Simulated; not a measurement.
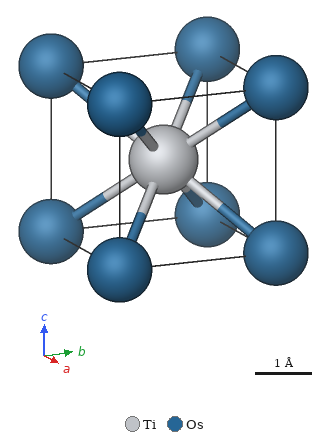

Phonons of crystalline TiOs, space group Pm-3m (No. 221), at the zone centre. The picture is a ball-and-stick view of the cell of the calculation, seen slightly off an axis.

Level of theory: DFT PBE, scalar-relativistic, plane waves, PAW.

Input file:
```yaml
crystal:
  lattice:
    - [3.0945288901, 0.0, 0.0]
    - [0.0, 3.0945288901, 0.0]
    - [0.0, 0.0, 3.0945288901]
  atoms:
    - { symbol: Ti, position: [0.5, 0.5, 0.5] }
    - { symbol: Os, position: [0.0, 0.0, 0.0] }
basis:
  ecutwfc: 420
kpoints:
  mp_grid: { grid: [14, 14, 14] }
hamiltonian:
  xc: pbe
scf:
  occupations: { method: fermi_dirac, width: 0.15 }
output:
  eigenvalues: true
phonons:
  method: dfpt
  eigenvectors: true
```

The frequencies depend somewhat on the k-mesh and the smearing.

> List the optical modes.

The calculation's cell holds 2 atoms, so there are 3 optical modes, in 1 level. The optical modes span T₁u. No level is unstable.

| level | symmetry | frequency (cm⁻¹) | activity |
| --- | --- | --- | --- |
| 1 | T₁u | 222 | infrared-active |

In this calculation the crystal has no gap, so free carriers would screen its infrared response.

The displacement patterns (one member of each degenerate set):

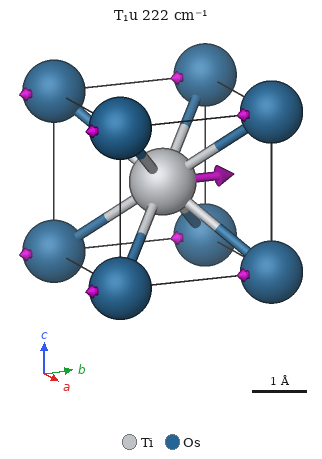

Time and hardware: the PBE phonon run behind this took 25 s of wall time on one thread (processor not recorded). The program was a development build.
